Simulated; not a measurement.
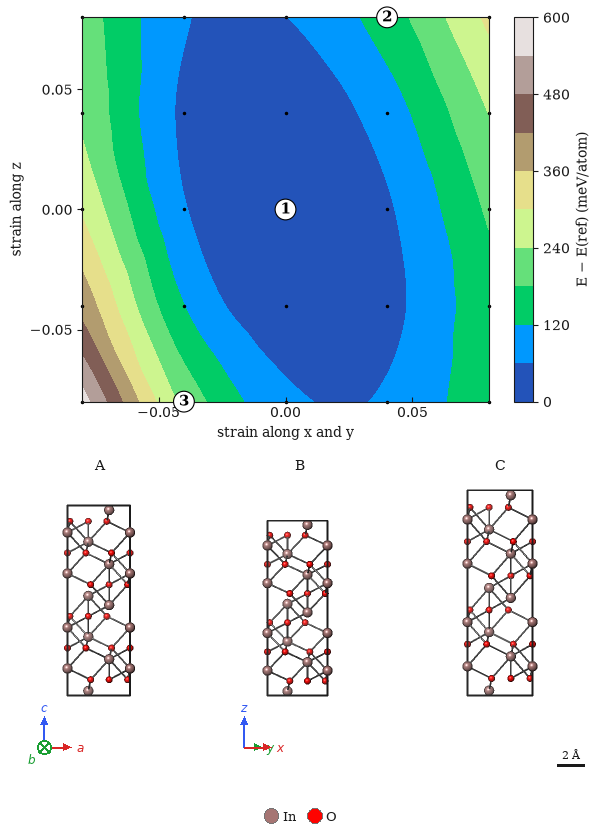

Energy scan for a crystal of In₂O₃ (R-3c), in which the cell is strained equally along x and y and separately along z, with the atoms kept at their fractional coordinates. x, y and z are the Cartesian axes of the input. The map is interpolated between the computed points (dots). The frames are shuffled; each belongs to one numbered point. The picture is a ball-and-stick view of the conventional cell (3 times the calculation's cell), repeated 1 × 1 × 1 with one cell outlined, seen along the b axis. Lengths and directions refer to the drawn axes.

These are results of an electronic-structure code, DFT LDA, scalar-relativistic, plane waves, PAW, not measurements. (plane-wave cutoff 420 eV; k-point mesh 6 × 6 × 6; occupations gaussian; smearing width 0.05 eV; no spin polarisation). Energies (free energies at the smearing named) are counted from the relaxed crystal.

Which frame belongs to which numbered point?

Point 1 is frame A, at (0.000, 0.000) and 0 meV/atom; 2 is frame C, at (0.040, 0.080) and 151 meV/atom; 3 is frame B, at (−0.040, −0.080) and 224 meV/atom. In pairs of (strain along x and y; strain along z): the lowest computed point lies at (0.000, 0.000) (0 meV/atom), the highest at (−0.080, −0.080) (565 meV/atom). The valley is tilted: raising the in-plane strain is made harder by raising the strain along z. Over the ranges scanned the energy rises more along the first axis, the in-plane strain. The pressure runs from −24.9 GPa at (0.080, 0.080) to 83.5 GPa at (−0.080, −0.080). The band gap on the mesh, 1.29 eV in the reference, closes at 2 of the 25 computed points.

Run times: 25 of the runs behind this (LDA single point; inputs of 10 atoms) needed 4.7 to 27 s of wall time each (median 5.6 s), on 2 threads of Arm Neoverse V2 or Intel Xeon at 2.5 GHz (Skylake/Cascade Lake). Launch command: `dft run input.yaml --threads 2 --pin off --max-ram 5120MiB --backend cpu --events-out ev --progress --plain --runs-dir out`. The hosts were shared with other jobs. The program was a development build.
